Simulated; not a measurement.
Ga$_{2}$I$_{3}$

Input

```
crystal:
  lattice:
    - [7.6029701601, 0.0, 0.0]
    - [0.0, 8.715, 0.0]
    - [-7.315162753, 0.0, 11.2903322757]
  atoms:
    - { symbol: Ga, position: [0.7805, 0.6284, 0.7328] }
    - { symbol: Ga, position: [0.2195, 0.1284, 0.7672] }
    - { symbol: Ga, position: [0.2195, 0.3716, 0.2672] }
    - { symbol: Ga, position: [0.7805, 0.8716, 0.2328] }
    - { symbol: Ga, position: [0.1263, 0.903, 0.0573] }
    - { symbol: Ga, position: [0.8737, 0.403, 0.4427] }
    - { symbol: Ga, position: [0.8737, 0.097, 0.9427] }
    - { symbol: Ga, position: [0.1263, 0.597, 0.5573] }
    - { symbol: I, position: [0.3102, 0.7998, 0.956] }
    - { symbol: I, position: [0.6898, 0.2998, 0.544] }
    - { symbol: I, position: [0.6898, 0.2002, 0.044] }
    - { symbol: I, position: [0.3102, 0.7002, 0.456] }
    - { symbol: I, position: [0.5896, 0.9921, 0.7348] }
    - { symbol: I, position: [0.4104, 0.4921, 0.7652] }
    - { symbol: I, position: [0.4104, 0.0079, 0.2652] }
    - { symbol: I, position: [0.5896, 0.5079, 0.2348] }
    - { symbol: I, position: [0.9352, 0.8296, 0.5794] }
    - { symbol: I, position: [0.0648, 0.3296, 0.9206] }
    - { symbol: I, position: [0.0648, 0.1704, 0.4206] }
    - { symbol: I, position: [0.9352, 0.6704, 0.0794] }
basis:
  ecutwfc: 420
kpoints:
  mp_grid: { grid: [4, 4, 4] }
hamiltonian:
  xc: pbesol
scf:
  occupations: { method: gaussian, width: 0.02 }
output:
  forces: true
  stress: true
  eigenvalues: true
  write_density: true
  write_potential: true
  elf: true
  volumetric_format: npy
relax:
  adjacent_minimum: "off"
  f_tol: 0.005
  max_steps: 80
  cell: { stress_tol: 0.05 }
```

Command:

```sh
dft run input.yaml --threads 8 --pin off --max-ram 22528MiB --backend cpu --events-out ev --progress --plain --runs-dir out
```

Below, planes, directions and counts refer to the conventional cell (a = 7.60 Å, b = 8.33 Å, c = 13.57 Å, α = 90.00°, β = 122.61°, γ = 90.00°).

The fields are those of the run's last geometry, not of the input's.

Space group P2₁/c.

Level of theory: DFT PBEsol, scalar-relativistic, plane waves, PAW.

What will maps of the valence pseudo-density and electron localisation function show?

Answer. Ga–I (2.63 Å): ρ is about 0.45 e/Å³ halfway, with its minimum of 0.4 e/Å³ about 1.1 Å from Ga; the ELF peaks at about 0.70 in the valence shell of I, 1.2 Å from its nucleus, and is about 0.70 at the midpoint.

Does the calculation give a band gap?

Answer. It is gapped, with a Kohn–Sham gap of 2.0 eV at the computed k-points, an upper bound to the gap of this method.

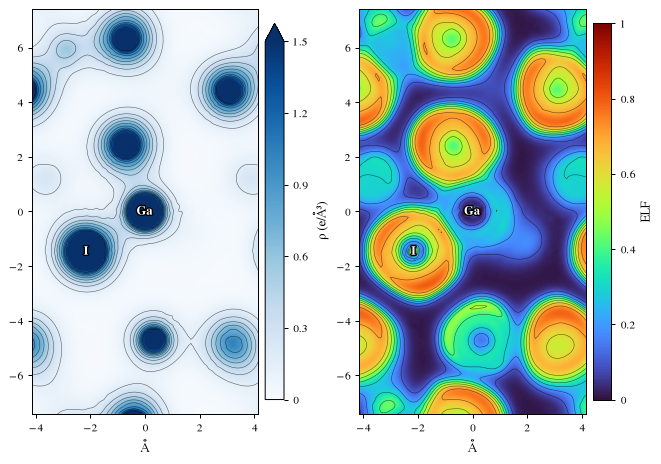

Computed valence pseudo-density and electron localisation function on the (011) plane of the conventional cell, in this order. Atoms just off the plane (Ga, 0.5 Å away and I, 0.6 Å away) can leave unmarked features too.

Timing: the PBEsol cell relaxation behind this (20 atoms in its input) took 12 min on 8 threads of Arm Neoverse V1, with a peak memory of 6.6 GiB. The host was shared, and the program was a development build.
